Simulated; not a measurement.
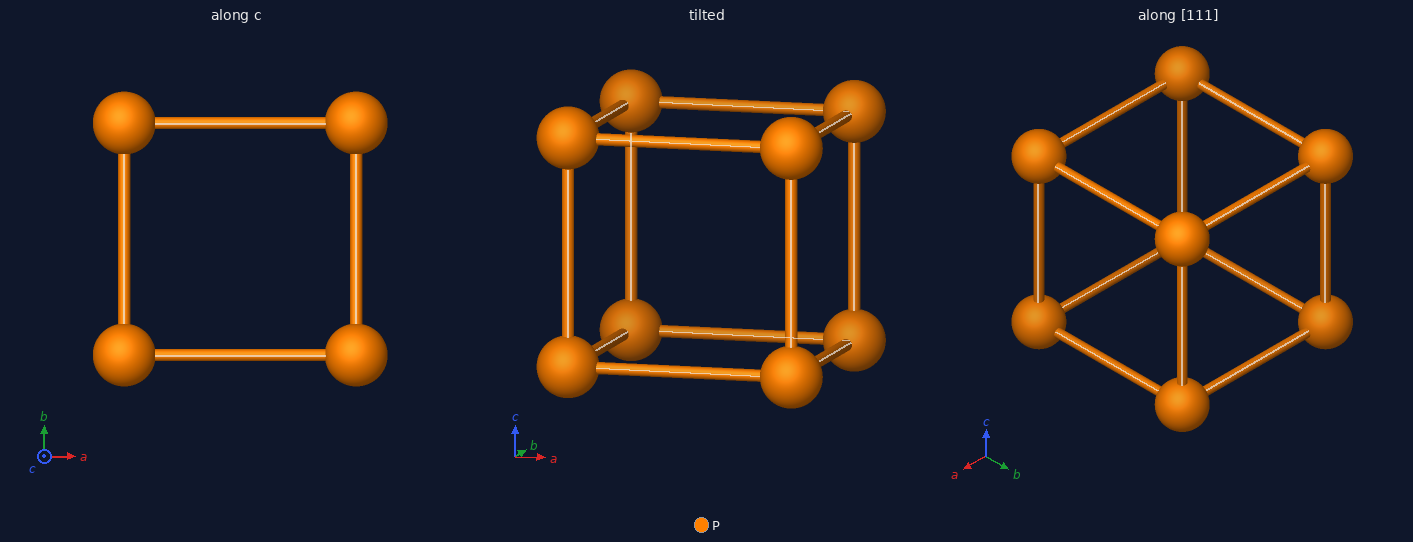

This ball-and-stick model is shown along the c axis, slightly off an axis and along [111]. One conventional unit cell is framed, with atoms on its boundary repeated.

Notes on the structure:

The element is phosphorus. It is primitive cubic, space group Pm-3m (No. 221). The structure type is simple cubic (α-Po type). The cell holds one atom. Counting contacts within bonding distance, the coordination numbers are P 6.

It goes back to a structure as deposited in the Crystallography Open Database, with elements exchanged, so it need not be a known form of the compound. The structure drawn was relaxed with DFT PBE, scalar-relativistic, plane waves, PAW.

Cost: the PBE cell relaxation behind this (8 atoms in its input) took 14 s on one thread of Intel Xeon Platinum 8488C (Sapphire Rapids), with a peak memory of 0.42 GiB. The host was shared, so the time is rough. The program was a development build.
